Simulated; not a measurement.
# SiC: what the fields show

The calculation's input:

```
crystal:
  lattice:
    - [2.174, -2.174, 0.0]
    - [2.174, 0.0, -2.174]
    - [11.5948116, 7.2465942, 7.2465942]
  atoms:
    - { symbol: Si, position: [0.62502014, 0.62502014, 0.0624666667] }
    - { symbol: Si, position: [-0.59722986, -0.59722986, 0.8958] }
    - { symbol: Si, position: [0.18057014, 0.18057014, 0.2291333333] }
    - { symbol: Si, position: [0.29167014, 0.29167014, 0.5624666667] }
    - { symbol: Si, position: [-0.26387986, -0.26387986, 0.3958] }
    - { symbol: Si, position: [-0.15277986, -0.15277986, 0.7291333333] }
    - { symbol: C, position: [0.37500764, 0.37500764, 0.4374666667] }
    - { symbol: C, position: [0.81945764, 0.81945764, 0.2708] }
    - { symbol: C, position: [-0.06944236, -0.06944236, 0.6041333333] }
    - { symbol: C, position: [0.04165764, 0.04165764, 0.9374666667] }
    - { symbol: C, position: [-0.51389236, -0.51389236, 0.7708] }
    - { symbol: C, position: [0.26390764, 0.26390764, 0.1041333333] }
basis:
  ecutwfc: 500
kpoints:
  mp_grid: { grid: [10, 10, 2] }
hamiltonian:
  xc: r2scan
scf:
  occupations: { method: gaussian, width: 0.05 }
output:
  forces: true
  stress: true
  eigenvalues: true
  write_density: true
  write_potential: true
  elf: true
  volumetric_format: npy
```

Launched as:

```sh
dft run input.yaml --threads 2 --pin off --max-ram 5120MiB --backend cpu --events-out ev --progress --plain --runs-dir out
```

Below, planes, directions and counts refer to the conventional cell (a = 3.07 Å, b = 3.07 Å, c = 45.19 Å, α = 90.00°, β = 90.00°, γ = 120.00°).

Space group R3m (the run itself found Cm); not relaxed (largest force 0.3 eV/Å).

Method: DFT r2SCAN, scalar-relativistic, plane waves, PAW.

Core electrons are frozen (PAW), and the valence fields are smoothed inside the atomic spheres.

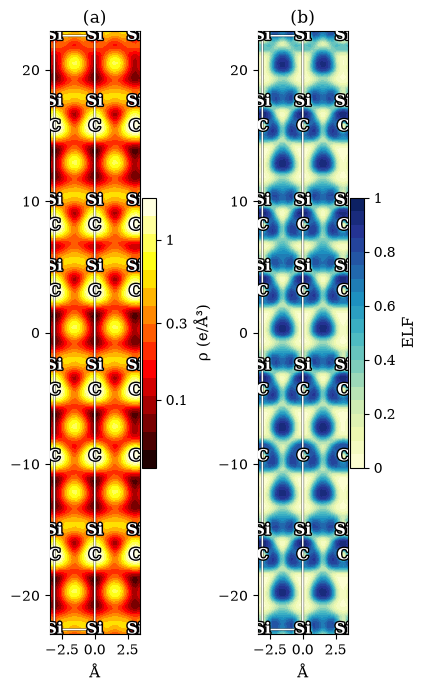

Figure 1. (a) valence electron density; (b) ELF on the (100) plane of the conventional cell.

Question: What do the fields say about this system?

Answer:
- The plane passes through Si and C nuclei.
- Atoms just off the plane (Si, 0.9 Å away and C, 0.9 Å away) can leave unmarked features too.
- Si–C (1.88 Å): ρ at the midpoint is about 0.9 e/Å³; the ELF peaks at about 0.95 between the atoms: localised, covalent bonding.
- Between the atoms the lowest density in this plane is 0.05 e/Å³.

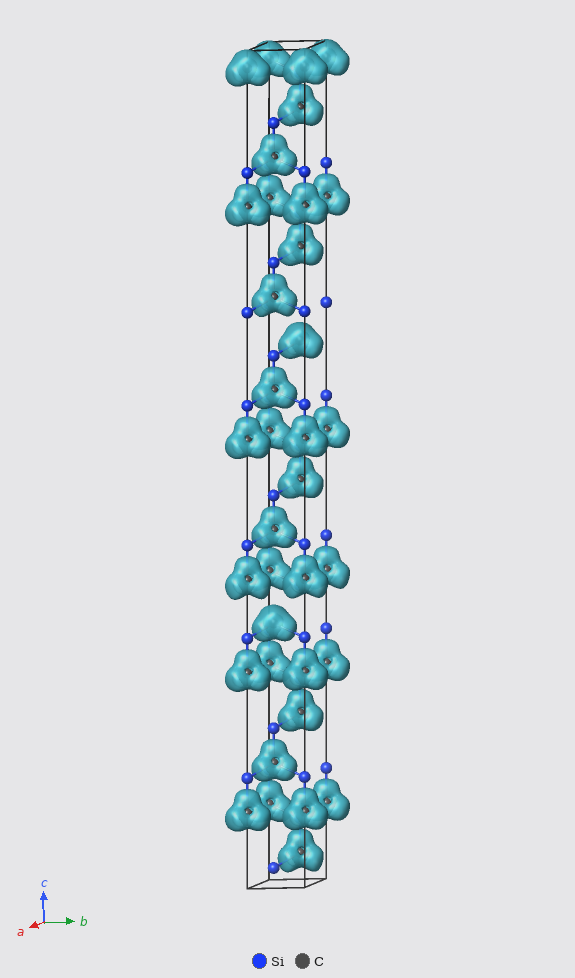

Figure 2. Isosurface of the electron localisation function at 0.7 (cyan), seen slightly off an axis. Only the valence region is drawn (cores and ρ < 0.01 e/Å³ removed). Sticks mark near contacts.

Question: What do the ELF domains correspond to?

Answer: At this value the surface marks out 18 regions on C in which the atom's valence shell and bonds are merged, counted in one cell of 36 atoms. Regions shared between cells count once.

Question: Does the calculation make it a metal, or give it a gap?

Answer: It is gapped, with a Kohn–Sham gap of 1.2 eV on the k-point mesh, an upper bound to the gap of this method.

Time and hardware: the r2SCAN single point behind this (12 atoms in its input) took 61 s on 2 threads of Intel Xeon at 2.5 GHz (Skylake/Cascade Lake), with a peak memory of 0.75 GiB. The host was shared, and the program was a development build.
